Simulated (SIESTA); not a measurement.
## Energy of TaN along an even scaling of the cell

System: TaN (Fm-3m, 2 atoms in the cell).
Method: Kohn-Sham DFT of a periodic cell, PBE, spin-orbit coupling, PseudoDojo 0.4 standard, converted to PSML (SIESTA 5.4.2).

The 7 runs differ only in the geometry, by an even scaling of the cell at fixed fractional positions. The structure derives from a Materials Project entry.

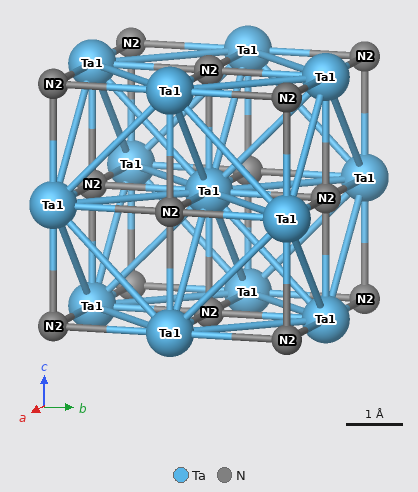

Figure 1. The structure of run 4 (ball-and-stick view of the cell 4 times as large as that of the calculation, set on its symmetry axes, seen slightly off an axis; atoms are numbered from 1 in the order of the input).

## Input of run 4
```
SystemName                      TaN
SystemLabel                     TaN
NumberOfSpecies                 2
NumberOfAtoms                   2
%block ChemicalSpeciesLabel
  1  73 Ta
  2   7 N
%endblock ChemicalSpeciesLabel

LatticeConstant                 1.0 Ang
%block LatticeVectors
     0.0000000000     2.2113230000     2.2113230000
     2.2113230000     0.0000000000     2.2113230000
     2.2113230000     2.2113230000     0.0000000000
%endblock LatticeVectors
AtomicCoordinatesFormat         Fractional
%block AtomicCoordinatesAndAtomicSpecies
     0.5000000000     0.5000000000     0.5000000000  1  Ta
     0.0000000000     0.0000000000     0.0000000000  2  N
%endblock AtomicCoordinatesAndAtomicSpecies

%block kgrid.MonkhorstPack
    8   0   0  0.0
    0   8   0  0.0
    0   0   8  0.0
%endblock kgrid.MonkhorstPack
XC.Functional                   GGA
XC.Authors                      PBE
PAO.BasisSize                   DZP
PAO.EnergyShift                 0.002 Ry
Mesh.Cutoff                     800 Ry
Spin                            spin-orbit
%block DM.InitSpin
    1   0.000     0.00     0.00
    2   0.000     0.00     0.00
%endblock DM.InitSpin
WriteOrbMom                     true
OccupationFunction              FD
ElectronicTemperature           0.05 eV
MaxSCFIterations                120
SCF.MustConverge                false
SCF.Mixer.Method                Pulay
SCF.Mixer.Weight                0.25
SCF.Mixer.History               8
SCF.DM.Tolerance                5.0e-05
SCF.H.Tolerance                 1.0e-03 eV
WriteForces                     true
Charge.Mulliken                 end
```

Command:
```bash
siesta TaN.fdf > TaN.out 2>&1
```

Run 2 differs from it as follows:
```diff
-     0.0000000000     2.2113230000     2.2113230000
-     2.2113230000     0.0000000000     2.2113230000
-     2.2113230000     2.2113230000     0.0000000000
+     0.0000000000     2.1814365931     2.1814365931
+     2.1814365931     0.0000000000     2.1814365931
+     2.1814365931     2.1814365931     0.0000000000
```

## Results, with one run withheld

| run | volume per atom (Å³) | free energy per atom, from the lowest run given (meV) | pressure (GPa) |
| --- | --- | --- | --- |
| 1 | 10.164 | 65.11 | 29.54 |
| 2 | 10.381 | ? | ? |
| 3 | 10.597 | 10.60 | 11.53 |
| 4 | 10.813 | 0.40 | 3.80 |
| 5 | 11.030 | 0.00 | −3.16 |
| 6 | 11.246 | 8.68 | −9.56 |
| 7 | 11.462 | 25.49 | −15.27 |

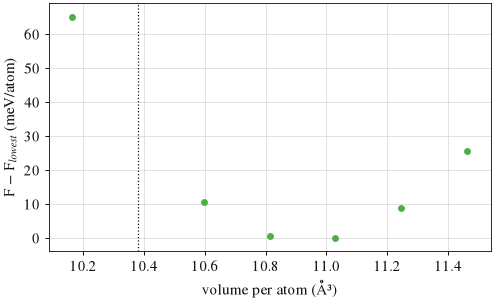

Figure 2. Free energy per atom of the runs given; the dotted line marks run 2.

What should run 2 give?

A cubic polynomial in V^(−2/3) (the Birch–Murnaghan form), fitted to the 6 runs given, misses them by at most 0.03 meV per atom. With x = V^(−2/3) − 0.20377 Å⁻², it reads F = −0.66969 + 928.88 x + 6.5497e+05 x² − 1.9785e+05 x³ (meV per atom). At run 2 it gives 31.77 meV per atom, and the run itself gives 31.78. The slope of the fit gives a pressure −dF/dV of 20.00 GPa there, and the run prints 20.03 GPa. The fit has its minimum at 10.928 Å³ per atom, where V d²F/dV² gives 352 GPa: the bulk modulus at this level, since symmetry fixes the shape and the positions.

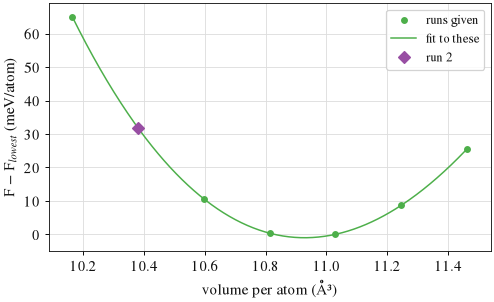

Figure 3. The fit and the withheld run.

## Some lines of the output (run 2)
```
[...]
outcell: Cell volume (Ang**3)        :     20.7615
stepf: Fermi-Dirac step function
siesta: Etot    =     -2051.553554
siesta: FreeEng =     -2051.565543
        iscf     Eharris(eV)        E_KS(eV)     FreeEng(eV)     dDmax    Ef(eV) dHmax(eV)
siesta: E_KS(eV) =            -2057.1560
siesta: E_KS - E_eggbox =     -2057.1560
siesta: Etot    =     -2057.155985
siesta: FreeEng =     -2057.163477
siesta:         Fermi =      -3.300769
siesta: Cell volume =         20.761455 Ang**3
    Orbital volume contribution        =           1.876614 eV
```

Notes: Points of doubt noted for this run: mulliken charges of long orbitals. With a small basis of atomic orbitals these values can differ much from converged plane-wave results.

Timing: 7 timed runs behind this (PBE single point with spin-orbit coupling; inputs of 2 atoms) took 2.8 to 3.1 min of wall time each (median 3 min), on one thread of Arm Neoverse V2. The hosts were shared, so the times are rough.
